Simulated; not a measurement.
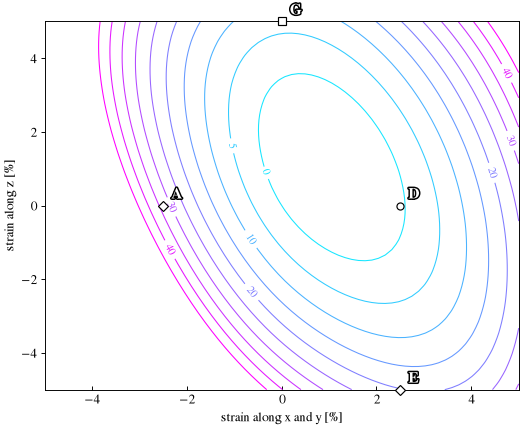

SiGe (F-43m, No. 216; 2 atoms in the cell). The cell is strained homogeneously, by one strain along x and y and another along z, with fractional coordinates fixed (x, y and z along the cube axes). First axis: strain along x and y. Second axis: strain along z. Grid: 5 × 5 points. All energies are given in meV/atom relative to the unstrained cell. The reference cell is the one listed in the database, not relaxed at this level. Method: DFT PBE, scalar-relativistic, plane waves, PAW. Settings: cutoff 420 eV, k-mesh 8×8×8, gaussian smearing 0.05 eV, no spin polarisation.

Drawn: contour lines labelled in meV/atom (none above 45), lettered points. Between grid points the surface is interpolated.

Rank the lettered points by energy, lowest first.

Answer. D (−0.6 meV/atom), G (7 meV/atom), E (20 meV/atom), A (33 meV/atom).
